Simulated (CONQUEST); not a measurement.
**Single-point calculation, with input and output: TaS2 (part 2 of 3)**

The same run, continued: TaS2 (P1, 12 atoms in the cell); Kohn-Sham DFT of a periodic cell, PBE, PseudoDojo NC PBE (CONQUEST 1.3); 1×1×1 k-mesh. The structure derives from a Materials Project entry. The run did not end well. It belongs to a series of runs on one base structure; here: atoms moved at random by about 0.05 A. The settings are looser than a standard set-up, so the numbers are not reference values.

Geometry of the input (Å; fractional positions):
```
3.3385  0.0000  0.0000
0.0000  5.7825  0.0000
0.0000  0.0000  12.5511
Ta 0.4957  0.4910  0.2483
Ta 0.9957  0.9910  0.2483
Ta 0.0074  0.0001  0.7508
Ta 0.5074  0.5001  0.7508
S  0.0065  0.6623  0.6255
S  0.5065  0.1623  0.6255
S  0.0088  0.3467  0.1295
S  0.5088  0.8467  0.1295
S  0.4994  0.8316  0.3745
S  0.9994  0.3316  0.3745
S  0.4887  0.1604  0.8741
S  0.9887  0.6604  0.8741
```

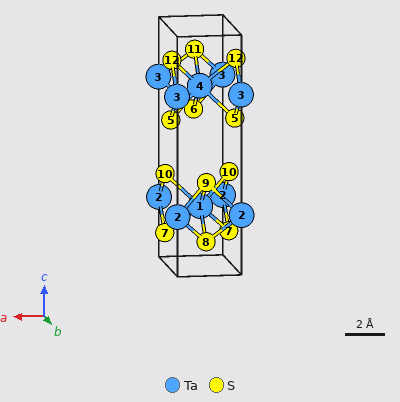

Fig. 1: The input geometry (ball-and-stick view of the cell of the calculation, seen at an oblique angle; atoms are numbered from 1 in the order of the input).

What the program printed, continued:
```
    earlyDM: starting
    earlyDM: iteration:   1 Energy:       -83.546357 Ha Residual:     0.501615E-01
    earlyDM: dE        -0.000032 Ha linearity:         0.010082
    earlyDM: iteration:   2 Energy:       -83.546390 Ha Residual:     0.501691E-01
    earlyDM: transition to lateDM after   2 iterations
    lateDM:  iteration:   1 Energy:       -83.546390 Ha Residual:     0.238707E-03
    lateDM: R2 is     0.153624E-01
    lateDM: Residual before electron gradient correction:     0.506535E-01
    lateDM: New residual:     0.179027E-03
    lateDM:  iteration:   2 Energy:       -83.547617 Ha Residual:     0.179027E-03
    lateDM: R2 is     0.130610E-01
    lateDM: Residual before electron gradient correction:     0.513609E-01
    lateDM: New residual:     0.138911E-03
    lateDM:  iteration:   3 Energy:       -83.548416 Ha Residual:     0.138911E-03
    lateDM: R2 is     0.113468E-01
    lateDM: Residual before electron gradient correction:     0.516810E-01
    lateDM: New residual:     0.929303E-04
    lateDM:  iteration:   4 Energy:       -83.549267 Ha Residual:     0.929303E-04
    lateDM: R2 is     0.892899E-02
    lateDM: Residual before electron gradient correction:     0.517606E-01
    lateDM: New residual:     0.574676E-04
    lateDM:  iteration:   5 Energy:       -83.549794 Ha Residual:     0.574676E-04
    lateDM: R2 is     0.726699E-02
    lateDM: Residual before electron gradient correction:     0.517258E-01
    lateDM: New residual:     0.378960E-04
    lateDM:  iteration:   6 Energy:       -83.550026 Ha Residual:     0.378960E-04
    lateDM: R2 is     0.573265E-02
    lateDM: Residual before electron gradient correction:     0.517593E-01
    lateDM: New residual:     0.282725E-04
    lateDM:  iteration:   7 Energy:       -83.550146 Ha Residual:     0.282725E-04
    lateDM: R2 is     0.538315E-02
    lateDM: Residual before electron gradient correction:     0.517430E-01
    lateDM: New residual:     0.195848E-04
    lateDM:  iteration:   8 Energy:       -83.550251 Ha Residual:     0.195848E-04
    lateDM: R2 is     0.400825E-02
    lateDM: Residual before electron gradient correction:     0.517053E-01
    lateDM: New residual:     0.131349E-04
    lateDM:  iteration:   9 Energy:       -83.550332 Ha Residual:     0.131349E-04
    lateDM: R2 is     0.334164E-02
    lateDM: Residual before electron gradient correction:     0.516733E-01
    lateDM: New residual:     0.101776E-04
    lateDM:  iteration:  10 Energy:       -83.550376 Ha Residual:     0.101776E-04
    lateDM: R2 is     0.299332E-02
    lateDM: Residual before electron gradient correction:     0.516309E-01
    lateDM: New residual:     0.735040E-05
    lateDM:  iteration:  11 Energy:       -83.550422 Ha Residual:     0.735040E-05
    lateDM: R2 is     0.259827E-02
    lateDM: Residual before electron gradient correction:     0.516329E-01
    lateDM: New residual:     0.527930E-05
    lateDM:  iteration:  12 Energy:       -83.550454 Ha Residual:     0.527930E-05
    lateDM: R2 is     0.220892E-02
    lateDM: Residual before electron gradient correction:     0.516269E-01
    lateDM: New residual:     0.394523E-05
    lateDM:  iteration:  13 Energy:       -83.550475 Ha Residual:     0.394523E-05
    lateDM: R2 is     0.184640E-02
    lateDM: Residual before electron gradient correction:     0.516230E-01
    lateDM: New residual:     0.284364E-05
    lateDM:  iteration:  14 Energy:       -83.550493 Ha Residual:     0.284364E-05
    lateDM: R2 is     0.161022E-02
    lateDM: Residual before electron gradient correction:     0.516344E-01
    lateDM: New residual:     0.212173E-05
    lateDM:  iteration:  15 Energy:       -83.550504 Ha Residual:     0.212173E-05
    lateDM: R2 is     0.137272E-02
    lateDM: Residual before electron gradient correction:     0.516362E-01
    lateDM: New residual:     0.160908E-05
    lateDM:  iteration:  16 Energy:       -83.550513 Ha Residual:     0.160908E-05
    lateDM: R2 is     0.119821E-02
    lateDM: Residual before electron gradient correction:     0.516601E-01
    lateDM: New residual:     0.126499E-05
    lateDM:  iteration:  17 Energy:       -83.550520 Ha Residual:     0.126499E-05
    lateDM: R2 is     0.113139E-02
    lateDM: Residual before electron gradient correction:     0.516671E-01
    lateDM: New residual:     0.101325E-05
    lateDM:  iteration:  18 Energy:       -83.550525 Ha Residual:     0.101325E-05
    lateDM: R2 is     0.979296E-03
    lateDM: Residual before electron gradient correction:     0.516826E-01
    lateDM: New residual:     0.829466E-06

    lateDM: reached residual of     0.829466E-06 after  18 iterations

          Harris-Foulkes Energy            :      -348.391017244137856 Ha
          (TS=0 as O(N) or entropic contribution is negligible)
          DFT Total Energy                 :      -347.738351560116485 Ha
          Total number of electrons        :       100.000025274396208
    PulayMixSC: Pulay iteration     2 residual:              0.19340E-02

    FindDM: tol:    0.0000010000  number of L iterations:    60

    earlyDM: starting
    earlyDM: iteration:   1 Energy:       -84.349964 Ha Residual:     0.691485E-01
    earlyDM: dE        -0.000495 Ha linearity:         0.010088
    earlyDM: iteration:   2 Energy:       -84.350460 Ha Residual:     0.691334E-01
    earlyDM: transition to lateDM after   2 iterations
    lateDM:  iteration:   1 Energy:       -84.350460 Ha Residual:     0.368309E-02
    lateDM: R2 is     0.603701E-01
    lateDM: Residual before electron gradient correction:     0.701851E-01
    lateDM: New residual:     0.292859E-02
    lateDM:  iteration:   2 Energy:       -84.367659 Ha Residual:     0.292859E-02
    lateDM: R2 is     0.540939E-01
    lateDM: Residual before electron gradient correction:     0.734007E-01
    lateDM: New residual:     0.229179E-02
    lateDM:  iteration:   3 Energy:       -84.381562 Ha Residual:     0.229179E-02
    lateDM: R2 is     0.455230E-01
    lateDM: Residual before electron gradient correction:     0.751611E-01
    lateDM: New residual:     0.159644E-02
    lateDM:  iteration:   4 Energy:       -84.396404 Ha Residual:     0.159644E-02
    lateDM: R2 is     0.374248E-01
    lateDM: Residual before electron gradient correction:     0.753976E-01
    lateDM: New residual:     0.104946E-02
    lateDM:  iteration:   5 Energy:       -84.406210 Ha Residual:     0.104946E-02
    lateDM: R2 is     0.312892E-01
    lateDM: Residual before electron gradient correction:     0.752066E-01
    lateDM: New residual:     0.701810E-03
    lateDM:  iteration:   6 Energy:       -84.411089 Ha Residual:     0.701810E-03
    lateDM: R2 is     0.249249E-01
    lateDM: Residual before electron gradient correction:     0.753010E-01
    lateDM: New residual:     0.548228E-03
    lateDM:  iteration:   7 Energy:       -84.413339 Ha Residual:     0.548228E-03
    lateDM: R2 is     0.231342E-01
    lateDM: Residual before electron gradient correction:     0.752988E-01
    lateDM: New residual:     0.391210E-03
    lateDM:  iteration:   8 Energy:       -84.415682 Ha Residual:     0.391210E-03
    lateDM: R2 is     0.180212E-01
    lateDM: Residual before electron gradient correction:     0.751967E-01
    lateDM: New residual:     0.269273E-03
    lateDM:  iteration:   9 Energy:       -84.417559 Ha Residual:     0.269273E-03
    lateDM: R2 is     0.153069E-01
    lateDM: Residual before electron gradient correction:     0.750867E-01
    lateDM: New residual:     0.210230E-03
    lateDM:  iteration:  10 Energy:       -84.418540 Ha Residual:     0.210230E-03
    lateDM: R2 is     0.136358E-01
    lateDM: Residual before electron gradient correction:     0.751233E-01
    lateDM: New residual:     0.149332E-03
[... 14 further cycles ...]
    lateDM:  iteration:  25 Energy:       -84.422172 Ha Residual:     0.451518E-05
    lateDM: R2 is     0.204046E-02
    lateDM: Residual before electron gradient correction:     0.758013E-01
    lateDM: New residual:     0.380031E-05
    lateDM:  iteration:  26 Energy:       -84.422198 Ha Residual:     0.380031E-05
    lateDM: R2 is     0.193989E-02
    lateDM: Residual before electron gradient correction:     0.757841E-01
    lateDM: New residual:     0.322198E-05
    lateDM:  iteration:  27 Energy:       -84.422219 Ha Residual:     0.322198E-05
    lateDM: R2 is     0.174315E-02
    lateDM: Residual before electron gradient correction:     0.757323E-01
    lateDM: New residual:     0.254552E-05
    lateDM:  iteration:  28 Energy:       -84.422244 Ha Residual:     0.254552E-05
    lateDM: R2 is     0.153539E-02
    lateDM: Residual before electron gradient correction:     0.757284E-01
    lateDM: New residual:     0.223408E-05
    lateDM:  iteration:  29 Energy:       -84.422254 Ha Residual:     0.223408E-05
    lateDM: R2 is     0.159674E-02
    lateDM: Residual before electron gradient correction:     0.757284E-01
    lateDM: New residual:     0.223408E-05
    lateDM:  iteration:  30 Energy:       -84.422254 Ha Residual:     0.223408E-05
    lateDM: R2 is     0.149469E-02
    lateDM: Residual before electron gradient correction:     0.757285E-01
    lateDM: New residual:     0.223411E-05
    lateDM:  iteration:  31 Energy:       -84.422254 Ha Residual:     0.223411E-05
    lateDM: R2 is     0.149471E-02
    lateDM: Residual before electron gradient correction:     0.757280E-01
    lateDM: New residual:     0.223382E-05
    lateDM:  iteration:  32 Energy:       -84.422254 Ha Residual:     0.223382E-05
    lateDM: R2 is     0.149604E-02
    lateDM: Residual before electron gradient correction:     0.757280E-01
    lateDM: New residual:     0.223382E-05
    lateDM:  iteration:  33 Energy:       -84.422255 Ha Residual:     0.223382E-05
    lateDM: R2 is     0.149462E-02
    lateDM: Residual before electron gradient correction:     0.757280E-01
    lateDM: New residual:     0.223381E-05
    lateDM:  iteration:  34 Energy:       -84.422255 Ha Residual:     0.223381E-05
    lateDM: R2 is     0.149460E-02
    lateDM: Residual before electron gradient correction:     0.757279E-01
    lateDM: New residual:     0.223381E-05

    lateDM: reset since failed to reduce residual after  34 iterations with energy and residual:       -84.422255 Ha     0.223381E-05

    earlyDM: starting
    earlyDM: iteration:   1 Energy:       -84.422255 Ha Residual:     0.757279E-01
      lineMinL: inflexion approximation:
      lineMinL: A, B, C, D:        -0.208955        0.003143       -0.000027      -84.422255

WARNING: Inflexion point found in DM search; resetting

    InitMcW: electrons:      100.00 orbitals:      144.00
    InitMcW: SX is           71.693087
    InitMcW: SX/no is         0.995737
    InitMcW: mubar, lambda for spin = 1 are:        -0.543093        3.672083
    McWMin: iteration   1 energy for spin 1      -32.522139 Ha mid-point:         0.702390
    McWMin: iteration   2 energy for spin 1      -33.248593 Ha mid-point:         0.668598
    McWMin: iteration   3 energy for spin 1      -34.084525 Ha mid-point:         0.673195
    McWMin: iteration   4 energy for spin 1      -35.004917 Ha mid-point:         0.670961
    McWMin: iteration   5 energy for spin 1      -35.901891 Ha mid-point:         0.653360
    McWMin: iteration   6 energy for spin 1      -36.720332 Ha mid-point:         0.649015
    McWMin: iteration   7 energy for spin 1      -37.369627 Ha mid-point:         0.648305
    McWMin: iteration   8 energy for spin 1      -37.842676 Ha mid-point:         0.651278
    McWMin: iteration   9 energy for spin 1      -38.194383 Ha mid-point:         0.648124
    McWMin: iteration  10 energy for spin 1      -38.475369 Ha mid-point:         0.642113
    McWMin: iteration  11 energy for spin 1      -38.716041 Ha mid-point:         0.635512
    McWMin: iteration  12 energy for spin 1      -38.931117 Ha mid-point:         0.624302
    McWMin: iteration  13 energy for spin 1      -39.135739 Ha mid-point:         0.604239
    McWMin: iteration  14 energy for spin 1      -39.329194 Ha mid-point:         0.567834
    McWMin: iteration  15 energy for spin 1      -39.485607 Ha mid-point:         0.509538
    McWMin: iteration  16 energy for spin 1      -39.563652 Ha mid-point:         0.440639
    McWMin: iteration  17 energy for spin 1      -39.614325 Ha mid-point:         0.411588
    McWMin: iteration  18 energy for spin 1      -39.655425 Ha mid-point:         0.405946
    McWMin: iteration  19 energy for spin 1      -39.689660 Ha mid-point:         0.405163
    McWMin: iteration  20 energy for spin 1      -39.716551 Ha mid-point:         0.403595
    McWMin: iteration  21 energy for spin 1      -39.736047 Ha mid-point:         0.401031
    McWMin: iteration  22 energy for spin 1      -39.749191 Ha mid-point:         0.399537
    McWMin: iteration  23 energy for spin 1      -39.757595 Ha mid-point:         0.400747
    McWMin: iteration  24 energy for spin 1      -39.763023 Ha mid-point:         0.404866
    McWMin: iteration  25 energy for spin 1      -39.767055 Ha mid-point:         0.411215
    McWMin: iteration  26 energy for spin 1      -39.770695 Ha mid-point:         0.418894
    McWMin: iteration  27 energy for spin 1      -39.774363 Ha mid-point:         0.427122
    McWMin: iteration  28 energy for spin 1      -39.778308 Ha mid-point:         0.435197
    McWMin: iteration  29 energy for spin 1      -39.782936 Ha mid-point:         0.442442
    McWMin: iteration  30 energy for spin 1      -39.788708 Ha mid-point:         0.448495
    McWMin: iteration  31 energy for spin 1      -39.795890 Ha mid-point:         0.453425
    McWMin: iteration  32 energy for spin 1      -39.804451 Ha mid-point:         0.457443
    McWMin: iteration  33 energy for spin 1      -39.814066 Ha mid-point:         0.460754
    McWMin: iteration  34 energy for spin 1      -39.824109 Ha mid-point:         0.463640
    McWMin: iteration  35 energy for spin 1      -39.833722 Ha mid-point:         0.466559
    McWMin: iteration  36 energy for spin 1      -39.842018 Ha mid-point:         0.469985
    McWMin: iteration  37 energy for spin 1      -39.848476 Ha mid-point:         0.473925
    McWMin: iteration  38 energy for spin 1      -39.853235 Ha mid-point:         0.477639
    McWMin: iteration  39 energy for spin 1      -39.856886 Ha mid-point:         0.480388
    McWMin: iteration  40 energy for spin 1      -39.859985 Ha mid-point:         0.482249
    McWMin: iteration  41 energy for spin 1      -39.862836 Ha mid-point:         0.483639
    McWMin: iteration  42 energy for spin 1      -39.865562 Ha mid-point:         0.484746
    McWMin: iteration  43 energy for spin 1      -39.868201 Ha mid-point:         0.485590
    McWMin: iteration  44 energy for spin 1      -39.870770 Ha mid-point:         0.486158
    McWMin: iteration  45 energy for spin 1      -39.873273 Ha mid-point:         0.486431
    McWMin: iteration  46 energy for spin 1      -39.875710 Ha mid-point:         0.486387
    McWMin: iteration  47 energy for spin 1      -39.878072 Ha mid-point:         0.486000
    McWMin: iteration  48 energy for spin 1      -39.880341 Ha mid-point:         0.485240
    McWMin: iteration  49 energy for spin 1      -39.882482 Ha mid-point:         0.484065
    McWMin: iteration  50 energy for spin 1      -39.884442 Ha mid-point:         0.482431
    McWMin: iteration  51 energy for spin 1      -39.886147 Ha mid-point:         0.480289
    McWMin: iteration  52 energy for spin 1      -39.887497 Ha mid-point:         0.477600
    McWMin: iteration  53 energy for spin 1      -39.888373 Ha mid-point:         0.474355
    McWMin: iteration  54 energy for spin 1      -39.888638 Ha mid-point:         0.470603
    McWMin: rounding error found, spin:   1        0.470603      -39.888638        0.466495      -39.888145
    McWMin: after  55 iterations, energy is       -79.776290 Ha

    earlyDM: starting
    earlyDM: iteration:   1 Energy:       -79.998488 Ha Residual:     0.498792E+00
    earlyDM: dE        -0.055480 Ha linearity:         0.010059
    earlyDM: iteration:   2 Energy:       -80.053999 Ha Residual:     0.482921E+00
    earlyDM: transition to lateDM after   2 iterations
    lateDM:  iteration:   1 Energy:       -80.053999 Ha Residual:     0.405299E+00
    lateDM: R2 is     0.625102E+00
    lateDM: Residual before electron gradient correction:     0.355731E+00
    lateDM: New residual:     0.228953E+00
    lateDM:  iteration:   2 Energy:       -80.948264 Ha Residual:     0.228953E+00
    lateDM: R2 is     0.430735E+00
    lateDM: Residual before electron gradient correction:     0.351146E+00
    lateDM: New residual:     0.167934E+00
    lateDM:  iteration:   3 Energy:       -81.330373 Ha Residual:     0.167934E+00
    lateDM: R2 is     0.399465E+00
    lateDM: Residual before electron gradient correction:     0.449219E+00
    lateDM: New residual:     0.157263E+00
    lateDM:  iteration:   4 Energy:       -81.573413 Ha Residual:     0.157263E+00
    lateDM: R2 is     0.405341E+00
    lateDM: Residual before electron gradient correction:     0.423251E+00
    lateDM: New residual:     0.154989E+00
    lateDM:  iteration:   5 Energy:       -81.561244 Ha Residual:     0.154989E+00
    lateDM: R2 is     0.393844E+00
    lateDM: Residual before electron gradient correction:     0.364168E+00
    lateDM: New residual:     0.147371E+00
    lateDM:  iteration:   6 Energy:       -81.588841 Ha Residual:     0.147371E+00
    lateDM: R2 is     0.381322E+00
    lateDM: Residual before electron gradient correction:     0.288888E+00
    lateDM: New residual:     0.133536E+00
    lateDM:  iteration:   7 Energy:       -81.695911 Ha Residual:     0.133536E+00
    lateDM: R2 is     0.355839E+00
    lateDM: Residual before electron gradient correction:     0.261534E+00
    lateDM: New residual:     0.112474E+00
    lateDM:  iteration:   8 Energy:       -82.024033 Ha Residual:     0.112474E+00
    lateDM: R2 is     0.324407E+00
    lateDM: Residual before electron gradient correction:     0.300674E+00
    lateDM: New residual:     0.923314E-01
    lateDM:  iteration:   9 Energy:       -82.421001 Ha Residual:     0.923314E-01
    lateDM: R2 is     0.299387E+00
    lateDM: Residual before electron gradient correction:     0.356702E+00
    lateDM: New residual:     0.862494E-01
    lateDM:  iteration:  10 Energy:       -82.616562 Ha Residual:     0.862494E-01
    lateDM: R2 is     0.299244E+00
    lateDM: Residual before electron gradient correction:     0.365627E+00
    lateDM: New residual:     0.861464E-01
[... 21 further cycles ...]
    lateDM:  iteration:  32 Energy:       -83.999179 Ha Residual:     0.128841E-01
    lateDM: R2 is     0.112806E+00
    lateDM: Residual before electron gradient correction:     0.253873E+00
    lateDM: New residual:     0.117079E-01
    lateDM:  iteration:  33 Energy:       -83.995232 Ha Residual:     0.117079E-01
    lateDM: R2 is     0.106046E+00
    lateDM: Residual before electron gradient correction:     0.222356E+00
    lateDM: New residual:     0.102456E-01
    lateDM:  iteration:  34 Energy:       -84.005043 Ha Residual:     0.102456E-01
    lateDM: R2 is     0.972843E-01
    lateDM: Residual before electron gradient correction:     0.199405E+00
    lateDM: New residual:     0.877401E-02
    lateDM:  iteration:  35 Energy:       -84.029993 Ha Residual:     0.877401E-02
    lateDM: R2 is     0.911247E-01
    lateDM: Residual before electron gradient correction:     0.187407E+00
    lateDM: New residual:     0.767530E-02
    lateDM:  iteration:  36 Energy:       -84.053015 Ha Residual:     0.767530E-02
    lateDM: R2 is     0.897826E-01
    lateDM: Residual before electron gradient correction:     0.186312E+00
    lateDM: New residual:     0.755625E-02
    lateDM:  iteration:  37 Energy:       -84.058748 Ha Residual:     0.755625E-02
    lateDM: R2 is     0.908312E-01
    lateDM: Residual before electron gradient correction:     0.180212E+00
```

Hardware: the CONQUEST run behind this (2 SCF iterations) was stopped at its time limit on one thread of Intel Xeon Platinum 8124M (Skylake/Cascade Lake). The command was `OMP_NUM_THREADS=1 Conquest`.
